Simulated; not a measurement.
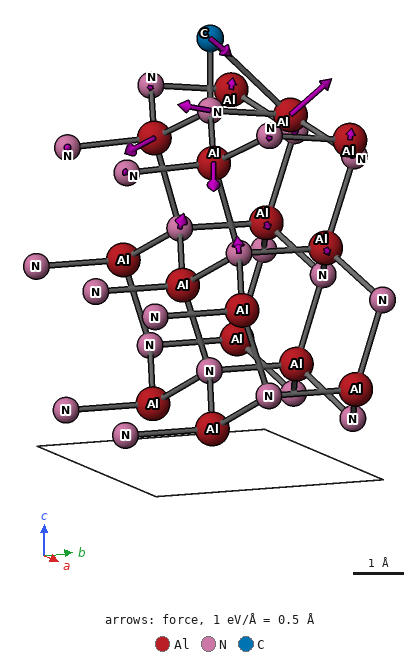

Starting geometry of a slab of composition Al₁₂CN₁₂ (cut from the P6_3mc phase) with the computed forces as purple arrows. A ball-and-stick model of the cell of the calculation, outlined in the plane, without the vacuum (origin shifted), seen slightly off an axis.

Case: C put at a top N site. The slab is the (1 0 0) face of AlN with C on it. 12 atoms are held fixed.

Theory: DFT PBE+D3(BJ), scalar-relativistic, plane waves, PAW. Settings: plane-wave cutoff 420 eV; k-point mesh 5 × 6 × 1; occupations gaussian; smearing width 0.05 eV; collinear spin; dipole correction; atoms relaxed in a fixed cell; force threshold 0.03 eV/Å; at most 70 steps.

> What follows when this structure is relaxed?

It isn't relaxed: the largest force vector, on an Al atom, is 2.30 eV/Å. The final displacements follow the starting forces only in part (cosine between the two patterns 0.74). After 14 accepted moves (15 points after the start) the energy has fallen by 1.798 eV per cell of the calculation. The largest force component left free by the constraints goes from 1.8 to 0.0053 eV/Å. 1 step only repeated the SCF at the same geometry. The atom that moves furthest is the C atom (0.80 Å at 53° to the normal (−c side)). Largest moves by element: C 0.80 Å, Al 0.75 Å, N 0.56 Å. The cell doesn't change. Near-neighbour distances that change, for instance: Al–N 3.229 → 2.059 Å, Al–N 1.770 → 2.923 Å, Al–C 2.440 → 1.965 Å, Al–N 1.834 → 1.955 Å. Near contacts open, among them: Al–N (1.77 → 2.92 Å). Bond angles that change, for instance: Al–N–Al 113.2° → 93.2°, Al–N–Al 101.3° → 119.6°, N–Al–N 109.2° → 91.8°.

Limits of the set-up: the periodic images lie only 5.0 Å apart, so the values are limited by the cell's size.

Cost: the PBE+D3(BJ) relaxation behind this (25 atoms in its input) took 5.6 min of wall time on 4 threads of AMD EPYC 9R45 (Zen 5), with a peak memory of 2.3 GiB. The command was `dft run input.yaml --threads 4 --pin off --max-ram 10240MiB --backend cpu --events-out ev --progress --plain --runs-dir out`. The host was shared, so the time is rough. The program was a development build.
